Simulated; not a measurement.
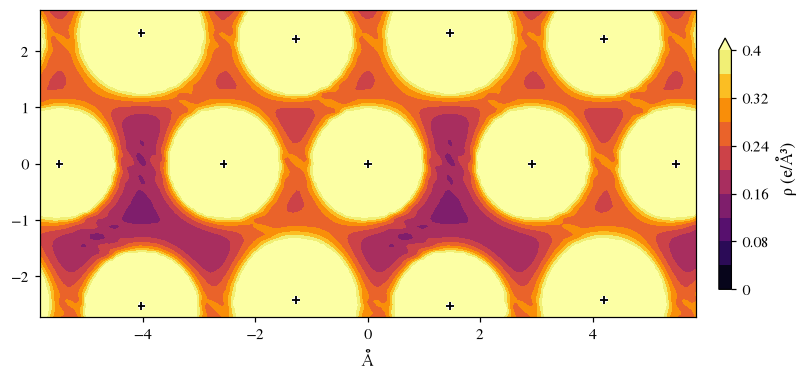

The valence charge density (pseudo) on a plane through atoms (crosses mark nuclei in the plane).

Computed with DFT r2SCAN, scalar-relativistic, plane waves, PAW.

Candidates:
A. Cu₃Sn, a = 5.48 Å, b = 5.48 Å, c = 4.31 Å, α = 90.00°, β = 90.00°, γ = 120.00°. Space group P6₃/mmc; a structure from a database of computed crystals, not necessarily the ambient phase; computed without spin polarisation.
B. MgTl, a = 6.09 Å, b = 6.09 Å, c = 4.48 Å, α = 90.00°, β = 90.00°, γ = 120.00°. Space group R-3m; computed pressure about 24 GPa in this cell; computed without spin polarisation.

**Which candidate gave the map?**

Candidate A: Cu₃Sn on the (001) plane of the conventional cell, which holds Cu and Sn. Cu–Cu (2.56 Å): the density is about 0.29 e/Å³ at the midpoint. Cu–Sn (2.74 Å): ρ at the midpoint is about 0.27 e/Å³.

Of two timed runs behind this (r2SCAN single point; inputs of 2 to 8 atoms), the shorter took 24 s of wall time and the longer 93 s, on 1 to 2 threads of Arm Neoverse V2 or virtual AMD Turin (Zen 5). The hosts were shared with other jobs. The program was a development build.
